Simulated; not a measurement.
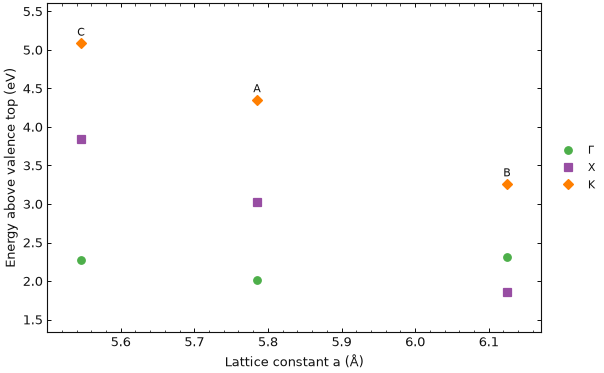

Lowest conduction level at each named k point, counted from the valence-band top at L, for three rocksalt crystals against the lattice constant, each in a cell relaxed with r2SCAN. All by the program with r2SCANh, without spin-orbit coupling, no moments; potentials: built-in PAW set.

> Which letter is which compound? They are AgI, AgCl and AgBr.

A is AgBr; B is AgI; C is AgCl.

> How does the value at Γ change from Cl to I?

AgCl 2.27, AgBr 2.01 and AgI 2.31 eV: it doesn't move in one direction down the group.

```csv
compound,a (Å),k mesh,Γ (eV),X (eV),K (eV)
AgCl,5.546,6×6×6,2.27,3.84,5.09
AgBr,5.786,6×6×6,2.01,3.02,4.35
AgI,6.125,6×6×6,2.31,1.85,3.26
```

The PAW data sets were made with another functional. Spin-orbit coupling is left out, which matters for I and Br. AgCl and AgBr: the k mesh is thin for exact exchange. The usual form of AgI is wurtzite or zincblende.

Timing: 3 timed runs behind this (r2SCANh single point; inputs of 2 atoms) needed 33 s to 3.5 min of wall time each, on 2 threads of Arm Neoverse N1 or Intel Xeon 6975P-C (Granite Rapids), where recorded. Some hosts were shared, so the times are rough. The program was a development build.
